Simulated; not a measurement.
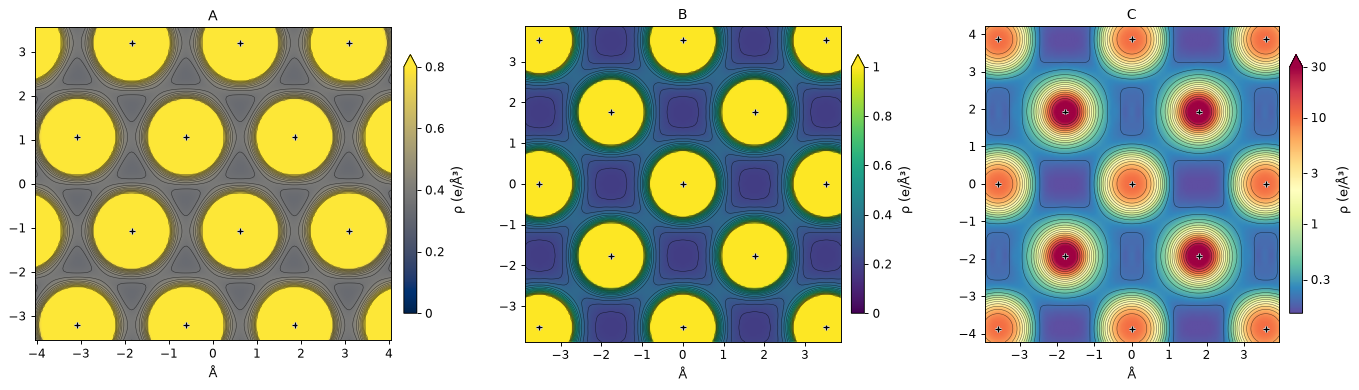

The valence pseudo-density of 3 systems, each on a plane through atoms (crosses mark nuclei in the plane).

These are results of DFT, LDA, PAW with the program's default frozen-core files, scalar-relativistic, not measurements.

System 1: Mn, the (001) plane of the calculation cell. Space group Fm-3m; computed pressure about −15 GPa in this cell; the program warned that a starting moment wasn't kept; spin-polarised, but the moments vanished.

```
Mn
1.0
     0.00000    1.74500    1.74500
    -1.74500    1.74500    0.00000
    -1.74500   -1.74500    3.49000
Mn
2
Cartesian
  0.0000 0.0000 0.0000
  -1.7450 0.0000 1.7450
```

System 2: TiNi, the (11̄0) plane of the conventional cell. Space group P4/mmm; a cell that goes back to a database of computed crystals (as listed there, or changed since), not necessarily the ambient phase; computed pressure about −10 GPa in this cell; spin-polarised.

```cif
data_structure
_symmetry_space_group_name_H-M 'P 1'
_symmetry_Int_Tables_number 1
_cell_length_a 2.7358
_cell_length_b 2.7358
_cell_length_c 3.5814
_cell_angle_alpha 90.000
_cell_angle_beta 90.000
_cell_angle_gamma 90.000
_cell_volume 26.81
loop_
_atom_site_label
_atom_site_type_symbol
_atom_site_fract_x
_atom_site_fract_y
_atom_site_fract_z
_atom_site_occupancy
Ti1 Ti 0.50000 0.50000 0.50000 1
Ni1 Ni 0.00000 0.00000 0.00000 1
```

System 3: Ni, the (100) plane of the conventional cell. Space group Fm-3m; computed pressure about −18 GPa in this cell; the program warned that a starting moment wasn't kept; spin-polarised, but the moments vanished.

```yaml
crystal:
  lattice:
    - [3.52387, 0.00000, 0.00000]
    - [0.00000, 3.52387, 0.00000]
    - [0.00000, 0.00000, 3.52387]
  atoms:
    - { symbol: Ni, position: [0.00000, 0.00000, 0.00000] }
    - { symbol: Ni, position: [0.00000, 0.50000, 0.50000] }
    - { symbol: Ni, position: [0.50000, 0.50000, 0.00000] }
    - { symbol: Ni, position: [0.50000, 0.00000, 0.50000] }
```

Q: Which map belongs to which system?

A: Panel A is system 1, Mn: the plane holds Mn. Mn–Mn (2.47 Å): the density is about 0.39 e/Å³ at the midpoint. Panel B is system 3, Ni: the plane holds Ni. Ni–Ni (2.49 Å): ρ is about 0.34 e/Å³ halfway. Panel C is system 2, TiNi: the plane holds Ti and Ni. Ti–Ni (2.64 Å): ρ is about 0.26 e/Å³ halfway.

Time and hardware: 3 timed runs behind this (inputs of 2 atoms) needed 11 to 52 s of wall time each, on one thread of Arm Neoverse N1 or Arm Neoverse V1. Launch command: `dft run input.yaml --threads 1 --pin off --max-ram 3072MiB --backend cpu --events-out ev --progress --plain --runs-dir out`. The hosts were shared, and the program was a development build.
